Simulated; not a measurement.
This input was run:

```yaml
crystal:
  lattice:
    - [3.771, 0.0, 0.0]
    - [-1.8855, 3.2657817977, 0.0]
    - [0.0, 0.0, 4.098]
  atoms:
    - { symbol: Yb, position: [0.0, 0.0, 0.0], spin: 1.0 }
    - { symbol: Si, position: [0.6666666667, 0.3333333333, 0.5] }
    - { symbol: Si, position: [0.3333333333, 0.6666666667, 0.5] }
kpoints:
  mp_grid: { grid: [8, 8, 7] }
  band_path:
    path:
      - [0.0, 0.0, 0.0]
      - [0.5, 0.0, 0.0]
      - [0.3333333333, 0.3333333333, 0.0]
      - [0.0, 0.0, 0.0]
      - [0.0, 0.0, 0.5]
      - [0.5, 0.0, 0.5]
      - [0.3333333333, 0.3333333333, 0.5]
      - [0.0, 0.0, 0.5]
    npoints: 8
scf:
  occupations: { method: fermi_dirac, width: 0.05 }
hamiltonian:
  xc: lda
  pseudopotentials: { kind: all_electron, lapw: { basis_error: 0.002 } }
magnetization:
  spin_polarized: true
output:
  forces: true
  stress: true
  eigenvalues: true
```

System: AlB2-type YbSi₂, space group P6/mmm, 3 atoms in the cell.

Computed with an electronic-structure code: LDA, all-electron LAPW, collinear spin, ferromagnetic start that ends with little or no moment, no spin-orbit coupling, 8×8×7 k mesh, Fermi-Dirac smearing of 0.05 eV.

What does the calculation give for the electronic structure? The path is Γ–M–K–Γ–A–L–H–A.

A metal: bands cross the Fermi level along this path. At Γ the nearest levels lie 0.58 eV below and 1.00 eV above the Fermi level. 5 bands within 1.5 eV of the Fermi level are narrower than 0.3 eV along the path; they lie between −0.9 and −0.5 eV and signal localised states.

Spin-orbit coupling is left out, which matters for Yb. Semilocal functionals put the filled 4f levels of Yb too high. The cell is at 8 GPa in this functional. Bands are joined in order of energy, so crossings between the computed points show as kinks or gaps.

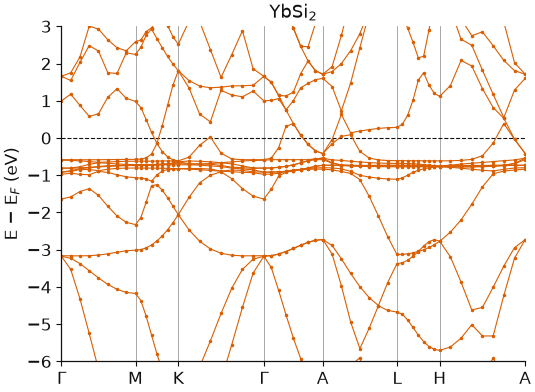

Band structure. Energies are counted from the Fermi level. The path runs straight from each named point to the next.

Cost: the LDA band structure behind this (3 atoms in its input) needed 23 s of wall time on 4 threads of Arm Neoverse V2, with a peak memory of 0.56 GiB. The command was `dft run input.yaml --threads 4 --pin off --max-ram 12288MiB --backend cpu --events-out ev --progress --plain --runs-dir out`. The host was shared, so the time is rough. The program was a development build.
